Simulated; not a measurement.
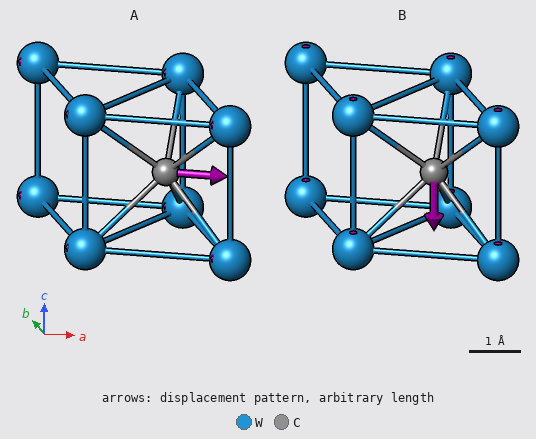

Modes of a crystal of WC relaxed at 8 GPa, space group P-6m2 (No. 187), at the zone centre (one member of each degenerate set). Displacements are drawn as purple arrows; their common scale and sign are arbitrary. Style: ball-and-stick. Shown: the cell of the calculation, from a free direction.

Theory: DFT PBE, scalar-relativistic, plane waves, PAW.

The frequencies depend somewhat on the k-mesh and the smearing.

Which are infrared-active and which Raman-active?

Answer. A is E′, infrared- and Raman-active by symmetry (623 cm⁻¹). B is A₂″, infrared-active by symmetry (592 cm⁻¹). In a metal the free carriers screen the infrared response.

The PBE phonon run behind this took 1.7 min on one thread of AMD EPYC 7R43 (Zen 3), with a peak memory of 0.87 GiB. The host was shared, so the time is rough. The program was a development build.
